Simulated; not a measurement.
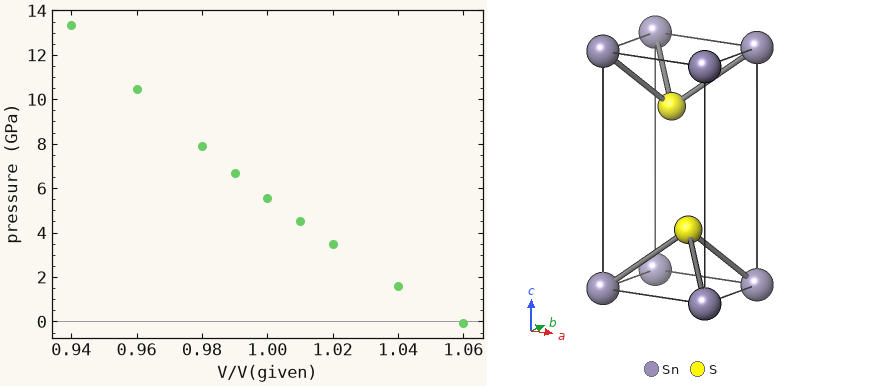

The plot gives the computed pressure against V/V(given) for SnS₂, space group P-3m1 (No. 164). The conventional cell is drawn beside the plot.

Starting cell:
```cif
data_structure
_symmetry_space_group_name_H-M 'P 1'
_symmetry_Int_Tables_number 1
_cell_length_a 3.5983
_cell_length_b 3.5983
_cell_length_c 5.4940
_cell_angle_alpha 90.000
_cell_angle_beta 90.000
_cell_angle_gamma 120.000
_cell_volume 61.60
loop_
_atom_site_label
_atom_site_type_symbol
_atom_site_fract_x
_atom_site_fract_y
_atom_site_fract_z
_atom_site_occupancy
Sn1 Sn 0.00000 0.00000 0.00000 1
S1 S 0.66667 0.33333 0.26390 1
S2 S 0.33333 0.66667 0.73610 1
```

Computed with an electronic-structure code: periodic Kohn-Sham DFT of a crystal at fixed atoms, scaled to the stated factor times the given cell; pressure positive in compression. Level: PBEsol.

```csv
setting,value
method,frozen-core PAW
relativity,scalar
k mesh,10×10×6
occupations,Fermi–Dirac
smearing width,0.01 eV
wave cutoff,420 eV
PAW set,soft_2
```

V(given) is 20.53 Å³/atom.

From this curve and the settings, what does the calculation give for the largest field gradient Vzz at the same points?

The largest field gradient Vzz rises from −4.410 1e21 V/m² at V/V(given) 0.94 to −4.295 1e21 V/m² at 1.06.

| V/V(given) | largest field gradient Vzz (1e21 V/m²) |
| --- | --- |
| 0.94 | −4.410 |
| 0.96 | −4.398 |
| 0.98 | −4.382 |
| 0.99 | −4.373 |
| 1.00 | −4.364 |
| 1.01 | −4.353 |
| 1.02 | −4.343 |
| 1.04 | −4.320 |
| 1.06 | −4.295 |

Caveats: PAW files made with PBE; field gradient without spin-orbit coupling on heavy atoms; shape and atomic fractions are frozen while scaling, which makes layered, chain and framework solids too stiff.

Time and hardware: 9 timed runs behind this (inputs of 3 atoms) needed 5 to 26 s of wall time each (median 5.6 s), on one thread of Arm Neoverse V2. Launch command: `dft run input.yaml --threads 1 --pin off --max-ram 6144MiB --backend cpu --events-out ev --progress --plain --runs-dir out`. The hosts were shared, and the program was a development build.
